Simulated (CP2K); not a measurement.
**Energy of HgSe along an even scaling of the cell**

System: HgSe (Fm-3m, 2 atoms in the cell).
Method: Kohn-Sham DFT of a periodic cell, PBE, GTH-PBE with UZH-TZVP basis, no spin polarisation (CP2K 2026.2).

The 6 runs differ only in the geometry, by an even scaling of the cell at fixed fractional positions. The structure derives from a Materials Project entry.

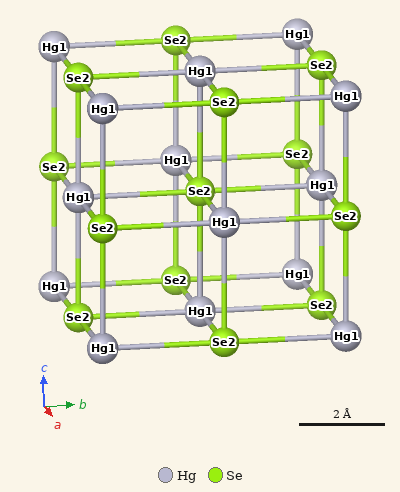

Figure 1. The structure of run 4 (ball-and-stick view of the cell 4 times as large as that of the calculation, set on its symmetry axes, seen slightly off an axis; atoms are numbered from 1 in the order of the input).

## Input of run 4
```
&GLOBAL
  PROJECT hgse_eos
  RUN_TYPE ENERGY_FORCE
  PRINT_LEVEL LOW
&END GLOBAL
&FORCE_EVAL
  METHOD QS
  STRESS_TENSOR ANALYTICAL
  &DFT
    BASIS_SET_FILE_NAME BASIS_MOLOPT_UZH
    POTENTIAL_FILE_NAME POTENTIAL_UZH
    WFN_RESTART_FILE_NAME previous-RESTART.kp
    &MGRID
      CUTOFF 450
      REL_CUTOFF 60
      NGRIDS 4
    &END MGRID
    &QS
      METHOD GPW
      EPS_DEFAULT 1.0E-10
    &END QS
    &KPOINTS
      SCHEME MONKHORST-PACK 8 8 8
      GAMMA_CENTERED T
      SYMMETRY T
      SYMMETRY_BACKEND SPGLIB
    &END KPOINTS
    &SCF
      SCF_GUESS RESTART
      EPS_SCF 1.0E-6
      MAX_SCF 100
      ADDED_MOS 10
      CHOLESKY OFF
      EPS_EIGVAL 1.0E-7
      &DIAGONALIZATION ON
        ALGORITHM STANDARD
      &END DIAGONALIZATION
      &MIXING ON
        METHOD BROYDEN_MIXING
        ALPHA 0.4
        BETA 1.5
        NBUFFER 8
      &END MIXING
      &SMEAR ON
        METHOD FERMI_DIRAC
        ELECTRONIC_TEMPERATURE 580.23
      &END SMEAR
    &END SCF
    &XC
      &XC_FUNCTIONAL PBE
      &END XC_FUNCTIONAL
    &END XC
    &PRINT
      &KPOINTS ON
      &END KPOINTS
      &MULLIKEN ON
      &END MULLIKEN
      &MO ON
        ENERGIES T
        OCCUPATION_NUMBERS T
        &EACH
          QS_SCF 0
        &END EACH
        ADD_LAST NUMERIC
      &END MO
    &END PRINT
  &END DFT
  &SUBSYS
    &CELL
      ABC 4.1349460639 4.1349460640 4.1349460640
      ALPHA_BETA_GAMMA 59.9999999998 60.0000000002 60.0000000000
      PERIODIC XYZ
    &END CELL
    &COORD
      SCALED
      Hg  0.0000000000 0.0000000000 0.0000000000
      Se  0.5000000000 0.5000000000 0.5000000000
    &END COORD
    &KIND Hg
      BASIS_SET TZVP-MOLOPT-PBE-GTH-q12
      POTENTIAL GTH-PBE-q12
    &END KIND
    &KIND Se
      BASIS_SET TZVP-MOLOPT-PBE-GTH-q6
      POTENTIAL GTH-PBE-q6
    &END KIND
    &PRINT
      &ATOMIC_COORDINATES ON
      &END ATOMIC_COORDINATES
      &CELL ON
      &END CELL
    &END PRINT
  &END SUBSYS
  &PRINT
    &FORCES ON
    &END FORCES
    &STRESS_TENSOR ON
    &END STRESS_TENSOR
  &END PRINT
&END FORCE_EVAL
```

Command:
```bash
OMP_NUM_THREADS=1 cp2k.psmp -i hgse_eos.inp -o hgse_eos.out
```

Lattice vectors (Å) and fractional positions of run 4:
```
   4.134946    0.000000    0.000000
   2.067473    3.580968    0.000000
   2.067473    1.193656    3.376169
Hg  0.000000  0.000000  0.000000
Se  0.500000  0.500000  0.500000
```

Run 2 has the same physical settings and fractional positions; its lattice vectors (Å) are:
```
   4.052225    0.000000    0.000000
   2.026112    3.509330    0.000000
   2.026112    1.169777    3.308628
```

## Results, with one run withheld

| run | volume per atom (Å³) | free energy per atom, from the lowest run given (meV) | pressure (GPa) |
| --- | --- | --- | --- |
| 1 | 23.035 | 18.66 | 4.43 |
| 2 | 23.525 | ? | ? |
| 3 | 24.015 | 1.18 | 1.42 |
| 4 | 24.996 | 0.00 | −0.93 |
| 5 | 25.486 | 4.37 | −1.90 |
| 6 | 25.976 | 11.52 | −2.76 |

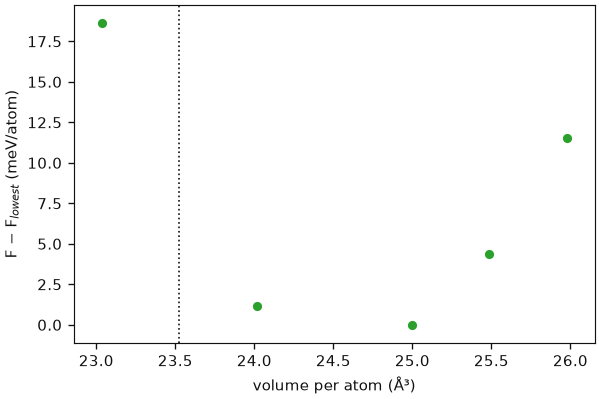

Figure 2. Free energy per atom of the runs given; the dotted line marks run 2.

Estimate the energy of run 2 from the others.

A cubic polynomial in V^(−2/3) (the Birch–Murnaghan form), fitted to the 5 runs given, misses them by under 0.01 meV per atom. With x = V^(−2/3) − 0.11802 Å⁻², it reads F = −1.1849 − 397.72 x + 7.071e+05 x² + 3.8116e+06 x³ (meV per atom). At run 2 it gives 7.62 meV per atom, and the run itself gives 7.62. The slope of the fit gives a pressure −dF/dV of 2.83 GPa there, and the run prints 2.83 GPa. The fit has its minimum at 24.576 Å³ per atom, where V d²F/dV² gives 57.6 GPa: the bulk modulus at this level, since symmetry fixes the shape and the positions.

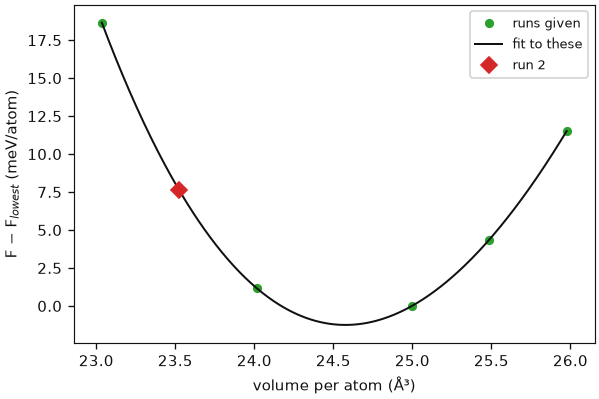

Figure 3. The fit and the withheld run.

## Some lines of the output (run 2)
```
[...]
 CELL| Volume [angstrom^3]:                                            47.050648
 CELL_REF| Volume [angstrom^3]:                                        47.050648
                        Smear method:                                FERMI_DIRAC
  Step     Update method      Time    Convergence         Total energy    Change
  Fermi energy:                                                 0.21750000532090
  Total energy:                                               -50.54065785894642
  Total energy (extrapolated to T->0):                        -50.54045796869997
 MO| E(Fermi):            0.217500 a.u.          5.918476 eV
 MO| Band gap:            0.044978 a.u.          1.223911 eV
 MO| Band gap:            0.051384 a.u.          1.398228 eV
 MO| Band gap:            0.093754 a.u.          2.551168 eV
 MO| Band gap:            0.136992 a.u.          3.727746 eV
```

Notes: Spin–orbit coupling is left out, which matters for Hg.

Time and hardware: 6 timed runs behind this (PBE single point; inputs of 2 atoms) needed 32 to 36 s of wall time each (median 33 s), on one thread of Intel Xeon 6975P-C (Granite Rapids). The hosts were shared, so the times are rough.
